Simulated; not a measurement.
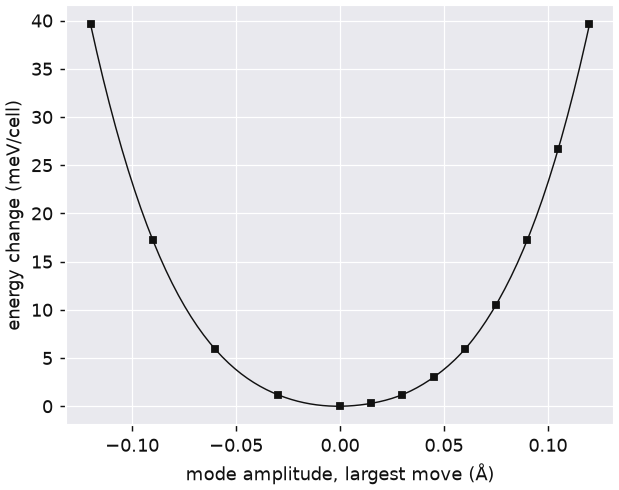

The figure shows the energy change against mode amplitude.

Method: a normal mode of the cell frozen into a crystal at growing amplitude, by plane-wave density functional theory with PAW datasets, free energies less that of the undisturbed cell, pressure positive in compression; scalar-relativistic. Level: r2SCAN, no spin polarisation.

Q: For which of these solids was it computed?
A. HfO₂, Fm-3m (No. 225), 11.2 Å³/atom
B. Ta₂O₅, Pmmm (No. 47), 13.0 Å³/atom
C. AlCu₃, Pm-3m (No. 221), 12.1 Å³/atom

A: B, Ta₂O₅: energy change from 0.0 meV/cell to 39.6 meV/cell. The others give: AlCu₃, energy change from 0.0 meV/cell to 94.0 meV/cell; HfO₂, energy change from 0.0 meV/cell to 2182.8 meV/cell.

For HfO₂, limits of the calculation: reference crystal is not relaxed.

Cost: 28 of the runs behind this (r2SCAN single point; inputs of 3 to 7 atoms) took 2.3 to 48 s of wall time each (median 17 s), on 1 to 2 threads of various AMD EPYC and Arm Neoverse processors. The hosts were shared, and the program was a development build.
